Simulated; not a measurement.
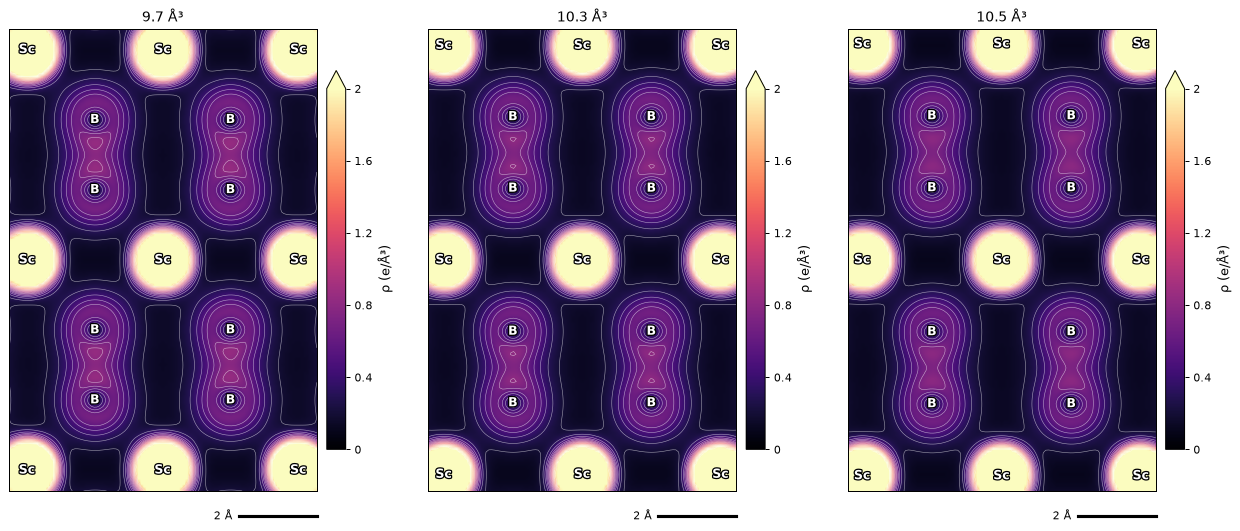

ScB₂. The valence electron density of cells scaled evenly to different volumes (given per atom above each panel), on the (110) plane of each (indices in the axes of the cell below), at one length scale and on one colour scale.

Method: Kohn-Sham DFT of a periodic cell, PBE, built-in PAW.

The largest cell:

```
Sc B
1.0
     3.21178    0.00000    0.00000
    -1.60589    2.78148    0.00000
     0.00000    0.00000    3.58904
Sc B
1 2
Direct
  0.00000 0.00000 0.00000
  0.66667 0.33333 0.50000
  0.33333 0.66667 0.50000
```

| volume (Å³/atom) | B–B contact in the plane (Å) | ρ at its midpoint (e/Å³) | pressure (GPa) | 
| --- | --- | --- | --- |
| 9.68 | 1.794 | 0.781 | 7.6 | 
| 9.88 | 1.806 | ? | ? | 
| 10.28 | 1.831 | 0.736 | −4.4 | 
| 10.49 | 1.843 | 0.722 | −7.7 | 
| 10.69 | 1.854 | 0.710 | −10.7 | 

Estimate the missing row, and compare with the calculation.

Answer. Over the known rows ln ρ falls by 1.59 per Å of B–B distance (a least-squares line), which gives 0.766 e/Å³ at 1.806 Å; the calculation gives 0.766 e/Å³. For the pressure, a straight line in volume between the neighbouring rows gives 3.6 GPa; the calculation gives 3.2, lower because pressure rises ever faster on compression.

Cost: 5 timed runs behind this (PBE single point; inputs of 3 atoms) needed 1.2 s of wall time each, on 2 threads of Arm Neoverse V1. Launch command: `dft run input.yaml --threads 2 --pin off --max-ram 5120MiB --backend cpu --events-out ev --progress --plain --runs-dir out`. The hosts were shared with other jobs. The program was a development build.
